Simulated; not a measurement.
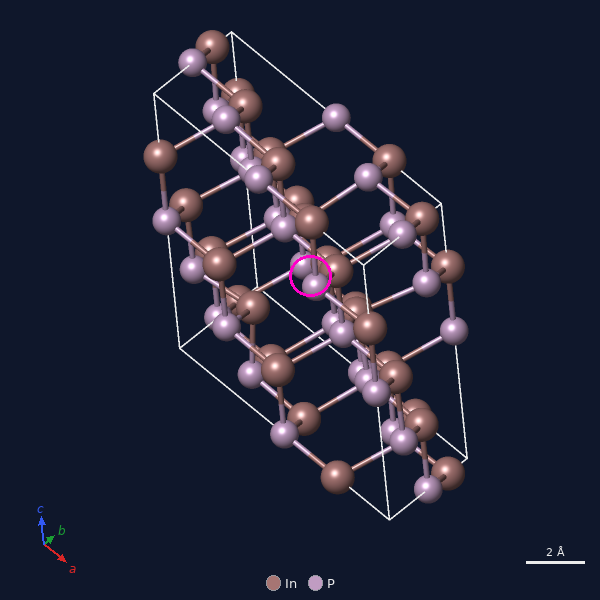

Crystal structure, ball-and-stick style, seen slightly off an axis. The lines enclose the supercell; boundary atoms appear with their images. The host is InP, in a cell of 32 sites, and the cell carries a charge of -1. A ring marks the defect's site.

Name the defect and give its surroundings.

Answer. A phosphorus vacancy. Around the empty site lie four In at about 2.3 Å.

The atoms were relaxed in the host's cell with the program, DFT PBE, scalar-relativistic, plane waves, PAW.

Run time: a run of the PBE relaxation behind this (31 atoms in its input) needed 88 s of wall time on 4 threads of Arm Neoverse V1, with a peak memory of 1.7 GiB. The machine was shared, and the program was a development build.
